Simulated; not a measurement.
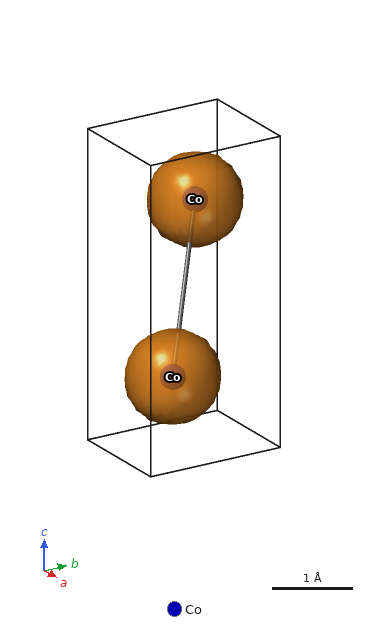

Figure. Co. Isosurfaces of the magnetisation density (up minus down) at +0.4 (orange) and −0.4 e/Å³ (purple), seen slightly off an axis. Sticks mark near contacts.

Space group P6₃/mmc; a cell that goes back to a database of computed crystals (as listed there, or changed since), not necessarily the ambient phase; spin-polarised.

All numbers below come from DFT PBEsol, scalar-relativistic, plane waves, PAW.

The density is the valence pseudo-density of a PAW calculation; it isn't the true density close to the nuclei.

```
Co
1.0
     2.45642    0.00000    0.00000
    -1.22821    2.12732    0.00000
     0.00000    0.00000    3.96947
Co
2
Direct
  0.66667 0.33333 0.25001
  0.33333 0.66667 0.74999
```

Describe the spin distribution.

The largest spin moments sit on Co: +1.6 μB (×2) in one cell of 2 atoms: parallel moments (a ferromagnetic arrangement) in this solution. The cell of the calculation (2 atoms) carries 3.1 μB of net spin moment. Only one sign reaches the isovalue.

Timing: a run of the PBEsol cell relaxation behind this (2 atoms in its input) needed 4.4 min of wall time on one thread of Intel Xeon at 2.5 GHz (Skylake/Cascade Lake), with a peak memory of 0.56 GiB. The host was shared, so the time is rough. The program was a development build.
